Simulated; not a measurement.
The calculation's input:

```
crystal:
  lattice:
    - [1.9143666454, 0.0, -7.2299072435]
    - [5.7894607505, 4.7373964479, -0.001389473]
    - [5.7894607505, -4.7373964479, -0.001389473]
  atoms:
    - { symbol: Al, position: [0.6106663486, 0.9442146195, 0.9442146195] }
    - { symbol: Al, position: [0.6106663486, 0.6108812861, 0.2775479528] }
    - { symbol: Al, position: [0.6106663486, 0.2775479528, 0.6108812861] }
    - { symbol: Al, position: [0.2233272288, 0.8889051652, 0.8889051652] }
    - { symbol: Al, position: [0.2233272288, 0.5555718319, 0.2222384985] }
    - { symbol: Al, position: [0.2233272288, 0.2222384985, 0.5555718319] }
    - { symbol: Al, position: [0.5555723518, 0.2231076519, 0.2231076519] }
    - { symbol: Al, position: [0.5555723518, 0.8897743186, 0.5564409852] }
    - { symbol: Al, position: [0.5555723518, 0.5564409852, 0.8897743186] }
    - { symbol: Al, position: [0.8866289053, 0.5538924458, 0.5538924458] }
    - { symbol: Al, position: [0.8866289053, 0.2205591124, 0.8872257791] }
    - { symbol: Al, position: [0.8866289053, 0.8872257791, 0.2205591124] }
    - { symbol: Ga, position: [0.9422579499, 0.277157432, 0.277157432] }
    - { symbol: Ga, position: [0.9422579499, 0.9438240987, 0.6104907653] }
    - { symbol: Ga, position: [0.9422579499, 0.6104907653, 0.9438240987] }
    - { symbol: Ga, position: [0.2784367175, 0.6095513958, 0.6095513958] }
    - { symbol: Ga, position: [0.2784367175, 0.2762180625, 0.9428847292] }
    - { symbol: Ga, position: [0.2784367175, 0.9428847292, 0.2762180625] }
    - { symbol: Ga, position: [0.8147534322, 0.1473034985, 0.1473034985] }
    - { symbol: "N", position: [0.8147534322, 0.8139701651, 0.4806368318] }
    - { symbol: "N", position: [0.8147534322, 0.4806368318, 0.8139701651] }
    - { symbol: "N", position: [0.1471523341, 0.4813652367, 0.4813652367] }
    - { symbol: "N", position: [0.1471523341, 0.1480319033, 0.81469857] }
    - { symbol: "N", position: [0.1471523341, 0.81469857, 0.1480319033] }
    - { symbol: "N", position: [0.4850254221, 0.8184266004, 0.8184266004] }
    - { symbol: "N", position: [0.4850254221, 0.4850932671, 0.1517599337] }
    - { symbol: "N", position: [0.4850254221, 0.1517599337, 0.4850932671] }
    - { symbol: "N", position: [0.0987609828, 0.7647622466, 0.7647622466] }
    - { symbol: "N", position: [0.0987609828, 0.4314289133, 0.0980955799] }
    - { symbol: "N", position: [0.0987609828, 0.0980955799, 0.4314289133] }
    - { symbol: "N", position: [0.4362948776, 0.0952499886, 0.0952499886] }
    - { symbol: "N", position: [0.4362948776, 0.7619166553, 0.428583322] }
    - { symbol: "N", position: [0.4362948776, 0.428583322, 0.7619166553] }
    - { symbol: "N", position: [0.7563224593, 0.431428719, 0.431428719] }
    - { symbol: "N", position: [0.7563224593, 0.0980953857, 0.7647620524] }
    - { symbol: "N", position: [0.7563224593, 0.7647620524, 0.0980953857] }
  host:
    lattice:
      - [5.7894607505, -1.5791321493, -0.001389473]
      - [5.7894607505, 1.5791321493, -0.001389473]
      - [-1.9143666454, 0.0, 7.2299072435]
    atoms:
      - { symbol: Al, position: [0.9442146195, 0.9442146195, 0.3893336514] }
      - { symbol: Al, position: [0.8889051652, 0.8889051652, 0.7766727712] }
      - { symbol: Al, position: [0.2231076519, 0.2231076519, 0.4444276482] }
      - { symbol: Al, position: [0.5538924458, 0.5538924458, 0.1133710947] }
      - { symbol: Ga, position: [0.277157432, 0.277157432, 0.0577420501] }
      - { symbol: Ga, position: [0.6095513958, 0.6095513958, 0.7215632825] }
      - { symbol: "N", position: [0.1473034985, 0.1473034985, 0.1852465678] }
      - { symbol: "N", position: [0.4813652367, 0.4813652367, 0.8528476659] }
      - { symbol: "N", position: [0.8184266004, 0.8184266004, 0.5149745779] }
      - { symbol: "N", position: [0.7647622466, 0.7647622466, 0.9012390172] }
      - { symbol: "N", position: [0.0952499886, 0.0952499886, 0.5637051224] }
      - { symbol: "N", position: [0.431428719, 0.431428719, 0.2436775407] }
basis:
  ecutwfc: 420
  xc_grid: 2
kpoints:
  mp_grid: { grid: [2, 2, 2], shift: [0.5, 0.5, 0.5] }
hamiltonian:
  xc: pbe
scf:
  occupations: { method: gaussian, width: 0.01 }
output:
  forces: true
  stress: false
  eigenvalues: true
  charged_corrections: { defect_position: [0.81475343, 0.1473035, 0.1473035] }
  write_density: true
  write_potential: true
  elf: true
  volumetric_format: npy
relax:
  adjacent_minimum: "off"
  f_tol: 0.025
  max_steps: 45
```

Run with:

```sh
dft run input.yaml --threads 4 --pin off --max-ram 10240MiB --backend cpu --events-out ev --progress --plain --runs-dir out
```

The fields are those of the run's last geometry, not of the input's.

Level of theory: DFT PBE, scalar-relativistic, plane waves, PAW.

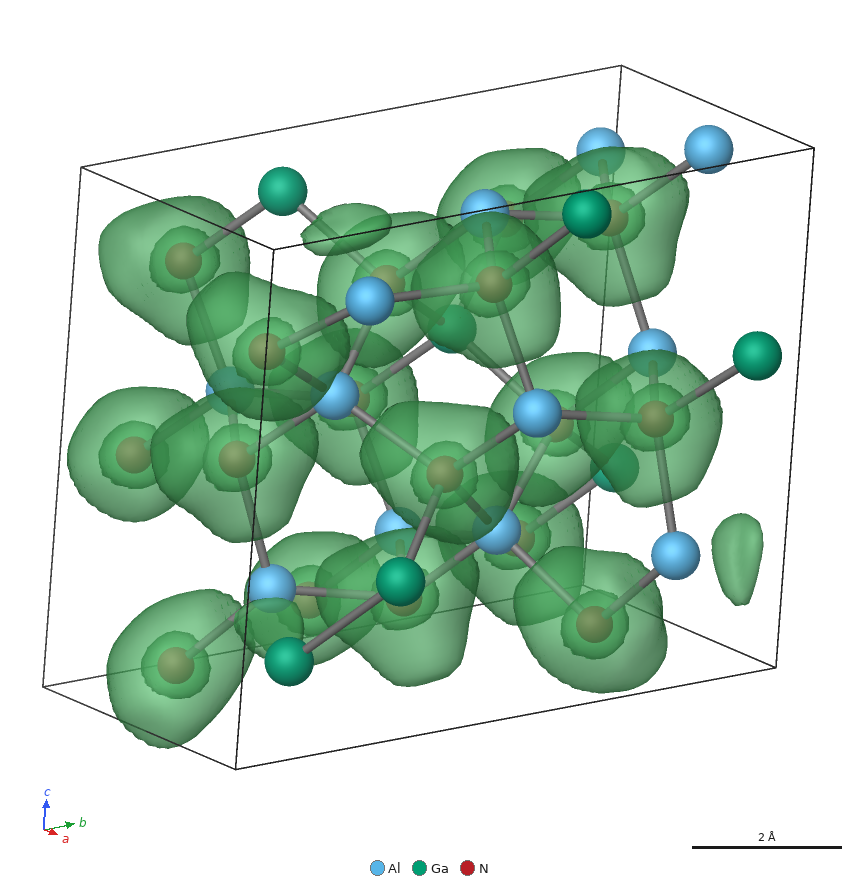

Al12Ga7N17 (cell with a defect). Isosurface of the electron localisation function at 0.7 (green), seen slightly off an axis. Core shells and regions of very low density are left out. Sticks mark near contacts.

Core electrons are frozen (PAW), and the valence fields are smoothed inside the atomic spheres.

What do the ELF domains correspond to?

The ELF exceeds this value in 17 regions on N in which the atom's valence shell and bonds are merged and three pockets between the atoms, centred on no nucleus (multi-centre or interstitial), counted in one cell of 36 atoms. Regions shared between cells count once. Profiles from the grid: Al–N (1.84 Å): the ELF peaks at about 0.90 between the atoms. Ga–N (1.93 Å): the ELF peaks at about 0.85 in the valence shell of N, 0.7 Å from its nucleus, and is about 0.45 at the midpoint.

Timing: the PBE relaxation behind this (36 atoms in its input) took 1.7 min on 4 threads of Arm Neoverse V1, with a peak memory of 1 GiB. The machine was shared, and the program was a development build.
